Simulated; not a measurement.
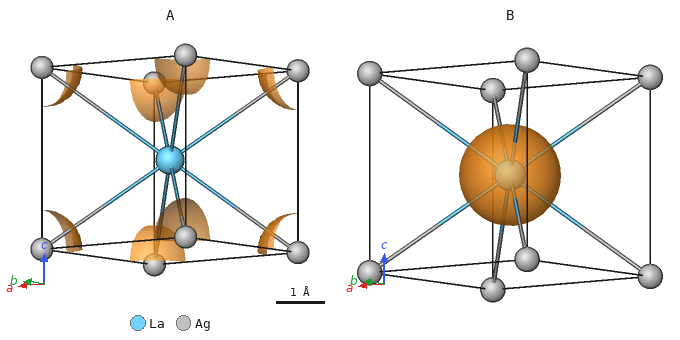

LaAg: densities of the states in two energy windows, as isosurfaces (each at a level of its own) in the conventional cell.

Space group P4/mmm. The cell comes from a database of computed structures, not from a measurement.

All numbers below come from DFT PBE, scalar-relativistic, plane waves, PAW.

In a PAW calculation such maps are meaningful between the atoms, not at the nuclei.

Question: The windows, about the Fermi level, are −17.3 to −16.4 eV and −5.2 to −3.4 eV. Which panel shows which?

Answer: Panel A: −5.2 to −3.4 eV, the lower third of the occupied valence band, mainly Ag 4d (90 %).
Panel B: −17.3 to −16.4 eV, a separate group of bands (semicore or deep states), mainly La 5p (over 95 %).
The characters are Löwdin shares on a minimal set of atomic orbitals.

Run time: 13 s on 1 thread of Arm Neoverse N1, with other jobs on the host, peak memory 0.41 GiB.
